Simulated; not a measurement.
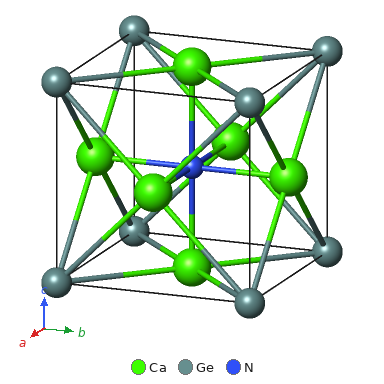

System: Ca₃GeN, space group Pm-3m (No. 221). The picture shows the cell.

The given structure:
```yaml
crystal:
  lattice:
    - [4.75730, 0.00000, 0.00000]
    - [0.00000, 4.75730, 0.00000]
    - [0.00000, 0.00000, 4.75730]
  atoms:
    - { symbol: Ca, position: [0.00000, 0.50000, 0.50000] }
    - { symbol: Ca, position: [0.50000, 0.00000, 0.50000] }
    - { symbol: Ca, position: [0.50000, 0.50000, 0.00000] }
    - { symbol: Ge, position: [0.00000, 0.00000, 0.00000] }
    - { symbol: N, position: [0.50000, 0.50000, 0.50000] }
```

Computed with an electronic-structure code: deformation of a crystal at fixed volume, lengths along the axis scaled against those across it, fractional coordinates fixed, by plane-wave density functional theory with PAW datasets, free energies less that of the undisturbed cell, pressure positive in compression; scalar-relativistic. Level: r2SCAN, no spin polarisation.

- wave cutoff: 500 eV
- k mesh: 12×12×12
- occupations: Gaussian
- smearing width: 0.15 eV
- k shift: (0, 0, 0) (mesh steps)
- start: as given
- path: tetragonal
- axis direction: (0, 0, 1) (Cartesian unit vector)

Describe the result: the energy change and pressure against relative axial ratio. The relative axial ratio takes the values 0.707, 0.780, 0.850, 1.000, 1.200, 1.300, 1.414.

The energy change is 573 meV/atom at relative axial ratio 0.707 and 486 meV/atom at 1.414; the lowest computed point is at relative axial ratio 1.000 (0 meV/atom), in a single well. The pressure goes from 8.389 GPa at relative axial ratio 0.707 to 10.983 GPa at 1.414, not monotonically, with a low of 1.391 GPa at 1.000.

| axial ratio relative to the start | energy change (meV/atom) | pressure (GPa) |
| --- | --- | --- |
| 0.707 | 573 | 8.389 |
| 0.780 | 269 | 4.968 |
| 0.850 | 110 | 3.037 |
| 1.000 | 0 | 1.391 |
| 1.200 | 130 | 4.108 |
| 1.300 | 274 | 6.968 |
| 1.414 | 486 | 10.983 |

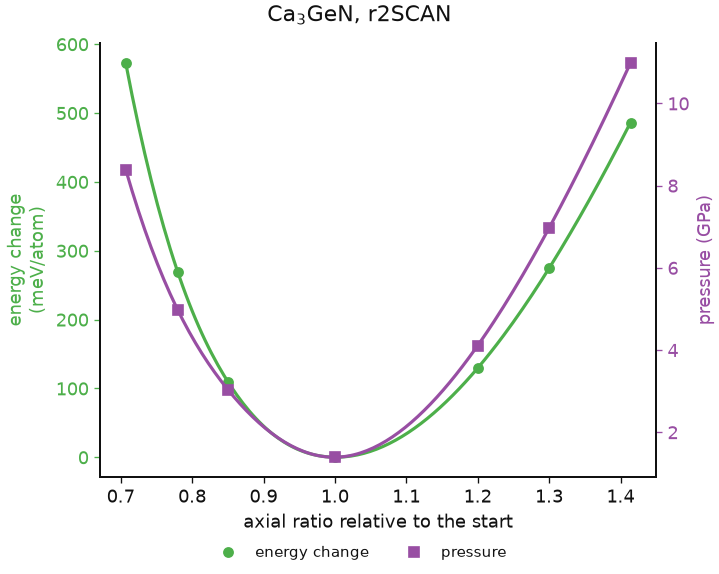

Caveats: no spin polarisation, a magnetic state may lie lower; reference crystal is not relaxed.

Timing: 7 of the runs behind this (r2SCAN single point; inputs of 5 atoms) needed 21 to 89 s of wall time each (median 64 s), on one thread of virtual AMD Turin (Zen 5). Launch command: `dft run input.yaml --threads 1 --pin off --max-ram 2560MiB --backend cpu --events-out ev --progress --plain --runs-dir out`. The hosts were shared with other jobs. The program was a development build.
